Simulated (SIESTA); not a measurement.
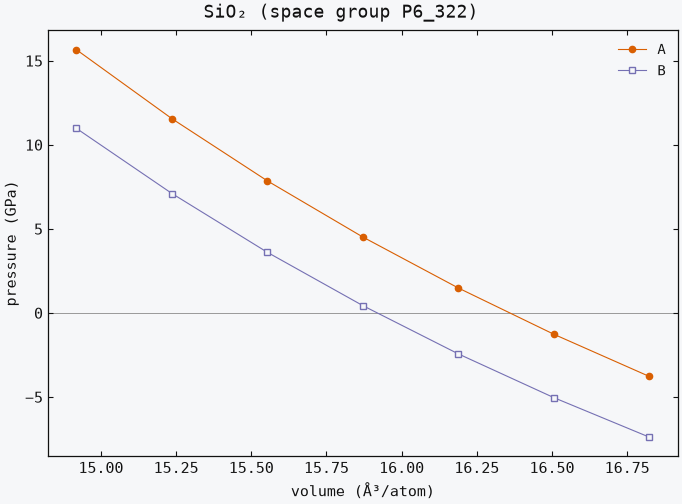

The plot gives the computed pressure against volume, with one curve for each functional, for SiO₂ (space group P6_322). The labels are replaced by letters. In alphabetical order the cases are: LDA; PBEsol.

How it was computed, with SIESTA 5.4.2: DFT in numerical atomic orbitals with pseudopotentials, no spin polarisation; energies at scaled volumes of the given cell, shape and fractions fixed, counted from the fit's minimum, third-order Birch-Murnaghan fit. All runs: no spin polarisation.

k mesh 4×4×2; occupations Fermi–Dirac; smearing width 0.05 eV; potentials PseudoDojo 0.4 standard, converted to PSML, two zetas on semicore shells.

### Which letter stands for which functional?

A: PBEsol; B: LDA.

Limits of the calculation: mulliken charges mean little with such far-reaching orbitals; the atomic fractions, and in a volume scan the shape, are frozen while scaling, which makes layered, chain and framework solids too stiff.

Cost: 16 timed runs behind this (inputs of 12 atoms) took 5.7 to 49 min of wall time each (median 6.8 min), on one thread of Intel Xeon at 2.5 GHz (Skylake/Cascade Lake). The hosts were shared with other jobs.
